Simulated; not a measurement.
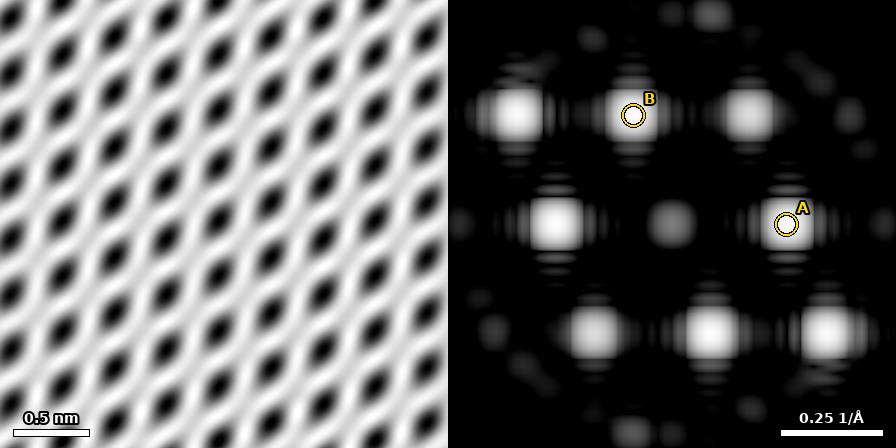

Phase-contrast TEM-like image of Li₂Se (Fm-3m, No. 225) along [110]. Simulated in the weak-phase-object approximation with neutral-atom potentials: 300 kV, Cs = 1.00 mm, defocus −532 Å (negative is underfocus), defocus spread 20 Å, aperture 0.51 1/Å. Structure used: a calculation's input that goes back to an entry of the Crystallography Open Database (an earlier step may have relaxed or displaced it).

The right panel is the modulus of the image's Fourier transform on a logarithmic scale.

a = 6.049 Å, b = 6.049 Å, c = 6.049 Å, α = 90.00°, β = 90.00°, γ = 90.00°

Question: Index the marked spots and give their plane spacings (the zone axis points at the viewer; indices equivalent by symmetry, or all signs reversed, are as good).

Answer: A: (-1 1 1), d = 3.49 Å; B: (1 -1 1), d = 3.49 Å. A and B enclose 109°, and every spot obeys the zone law hu + kv + lw = 0 for [110].

The PBEsol single point behind this (3 atoms in its input) needed 5.5 s of wall time on 4 threads of Intel Xeon at 2.5 GHz (Skylake/Cascade Lake), with a peak memory of 0.38 GiB. The host was shared, so the time is rough. The program was a development build.
